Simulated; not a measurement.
Ti₂₆Pb (cell with a defect)

```
CELL_PARAMETERS angstrom
6.86930 -3.96599 0.00000
-6.86930 -3.96599 0.00000
0.00000 0.00000 -8.49652
ATOMIC_POSITIONS crystal
Pb 0.66667 0.33333 0.66667
Ti 0.66667 0.33333 0.32580
Ti 0.66667 0.33333 0.00753
Ti 0.00000 0.00000 0.66667
Ti 0.00000 0.00000 0.33440
Ti 0.00000 0.00000 0.99893
Ti 0.33333 0.66667 0.66667
Ti 0.33333 0.66667 0.33440
Ti 0.33333 0.66667 0.99893
Ti 0.00420 0.33333 0.49711
Ti 0.00010 0.33333 0.16667
Ti 0.00420 0.33333 0.83622
Ti 0.32913 0.99580 0.49711
Ti 0.33323 0.99990 0.16667
Ti 0.32913 0.99580 0.83622
Ti 0.66667 0.67087 0.49711
Ti 0.66667 0.66677 0.16667
Ti 0.66667 0.67087 0.83622
Ti 0.32913 0.33333 0.49711
Ti 0.33323 0.33333 0.16667
Ti 0.32913 0.33333 0.83622
Ti 0.66667 0.99580 0.49711
Ti 0.66667 0.99990 0.16667
Ti 0.66667 0.99580 0.83622
Ti 0.00420 0.67087 0.49711
Ti 0.00010 0.66677 0.16667
Ti 0.00420 0.67087 0.83622
```

Computed without spin polarisation.

Computed with an electronic-structure code, DFT PBE, scalar-relativistic, plane waves, PAW.

What will maps of the valence pseudo-density and electron localisation function show?

Ti–Ti (2.58 Å): ρ is about 0.25 e/Å³ halfway; the ELF is about 0.15 at the midpoint; no localised pair shows between them.
Ti–Pb (2.90 Å): the density is about 0.24 e/Å³ at the midpoint, with its minimum of 0.21 e/Å³ about 1.3 Å from Ti; the ELF is about 0.30 at the midpoint; no localised pair shows between them.
Ti–Ti (2.64 Å): ρ at the midpoint is about 0.21 e/Å³; the ELF is about 0.10 at the midpoint: no shared electron pair shows on this line.
Ti–Ti (2.70 Å): ρ is about 0.21 e/Å³ halfway; the ELF is about 0.15 at the midpoint: no shared electron pair shows on this line.
The ELF has a maximum of about 0.80 in the space between the atoms, 1.9 Å from four Ti atoms, on no atom or two-centre bond.

Does the calculation make it a metal, or give it a gap?

It has no gap at the Fermi level at this level of theory.

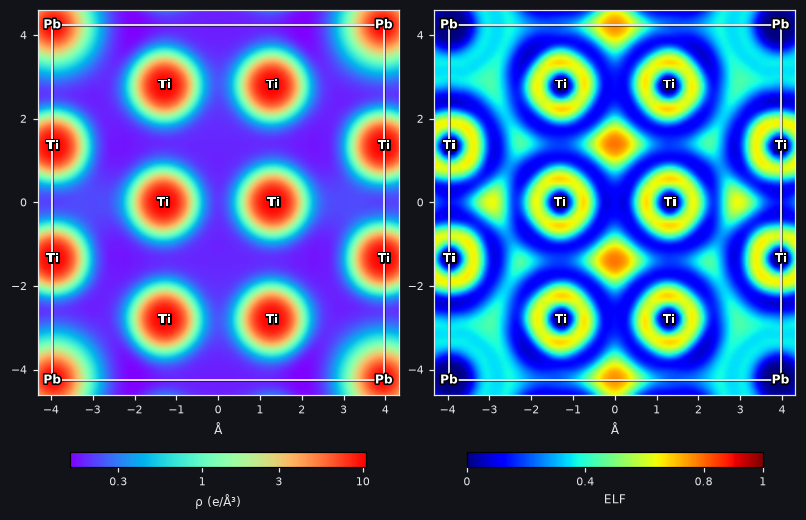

Computed valence pseudo-density and electron localisation function on the (100) plane of the calculation cell, in this order. 

Core electrons are frozen (PAW), and the valence fields are smoothed inside the atomic spheres.

The PBE relaxation behind this (27 atoms in its input) took 53 s (wall time) on 4 threads of Intel Xeon Platinum 8581C (Emerald Rapids), with a peak memory of 2.4 GiB. Command: `dft run input.yaml --threads 4 --pin off --max-ram 10240MiB --backend cpu --events-out ev --progress --plain --runs-dir out`. The host was shared, and the program was a development build.
